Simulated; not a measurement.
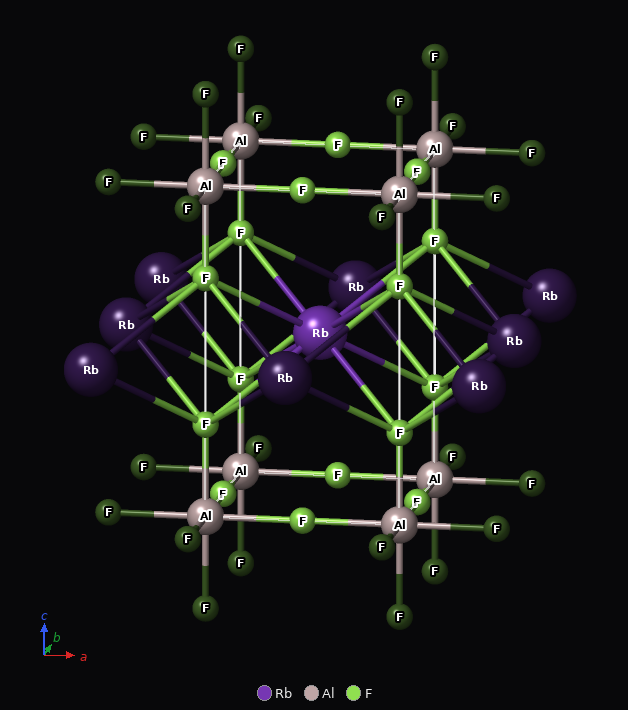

Shown here is a ball-and-stick view of the crystal, taken slightly off an axis. The conventional unit cell is outlined; an atom on or near a face, edge or corner is repeated at each equivalent position. Periodic images bonded to atoms of the box are shown as well, in fainter colours.

The lattice constants are a = 3.719 Å, b = 3.719 Å, c = 6.406 Å, α = 90.00°, β = 90.00°, γ = 90.00°.

Pairs joined by sticks: Al–F up to 2.29 Å, F–Rb up to 3.60 Å (cut-off distances).

Question: What is the formula unit?

Answer: RbAlF4. The cell holds 1 Rb, 1 Al, 4 F, counting shared atoms by their share.

Question: Name the space group.

Answer: P4/mmm (No. 123), with Rb on 1d, Al on 1a, F on 2f and F on 2g.

Question: What surrounds each Al atom?

Answer: Each Al has six F in an octahedral arrangement at about 1.8 to 1.9 Å.

Question: Give the coordination environment of Rb.

Answer: Each Rb has eight F in a distorted cubic arrangement at about 3.0 Å.

Question: Describe the bonded network.

Answer: With all bonds counted the structure is a three-dimensional framework. Leaving out the bonds to Rb, what remains is AlF4 layers parallel to (001).

Provenance: a structure as deposited in the Crystallography Open Database. Earlier steps of the study may have refined or changed the cell and positions. A calculation with the program used it as input.

The run behind this (6 atoms in its input) took 68 s (wall time) on one thread of Arm Neoverse V2, with a peak memory of 1 GiB. Command: `dft run input.yaml --threads 1 --pin off --max-ram 2560MiB --backend cpu --events-out ev --progress --plain --runs-dir out`. The host was shared, so the time is rough. The program was a development build.
